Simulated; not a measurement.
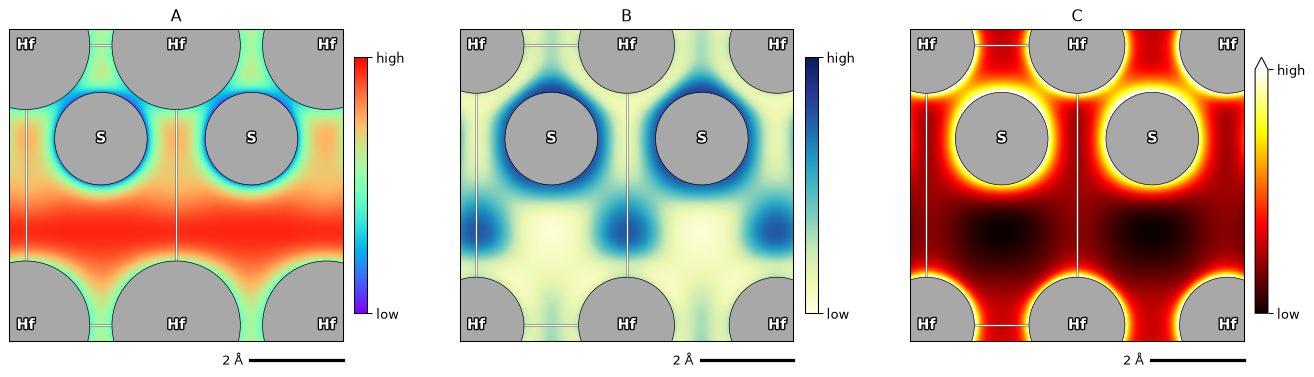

HfS: 3 fields on the (110) plane of the conventional cell, with unlabelled colour scales. Grey discs cover the atomic cores.

Space group P-6m2; a cell that goes back to a database of computed crystals (as listed there, or changed since), not necessarily the ambient phase.

All numbers below come from DFT PBEsol, scalar-relativistic, plane waves, PAW.

### Match the panels to the quantities (electron localisation function, electrostatic potential energy of an electron and valence pseudo-density).

Panel A: electrostatic potential energy of an electron (low next to the atoms, rising into the space between them). Panel B: electron localisation function. Panel C: valence pseudo-density. From the grid: Hf–S (2.58 Å): ρ is about 0.39 e/Å³ halfway; the ELF peaks at about 0.85 in the valence shell of S, 0.8 Å from its nucleus, and is about 0.30 at the midpoint; no localised pair shows between them.

Timing: the PBEsol single point behind this (2 atoms in its input) took 40 s on one thread (processor not recorded). The command was `dft run input.yaml --threads 1 --pin off --max-ram 1228MiB --backend cpu --events-out ev --progress --plain --runs-dir out`. The program was a development build.
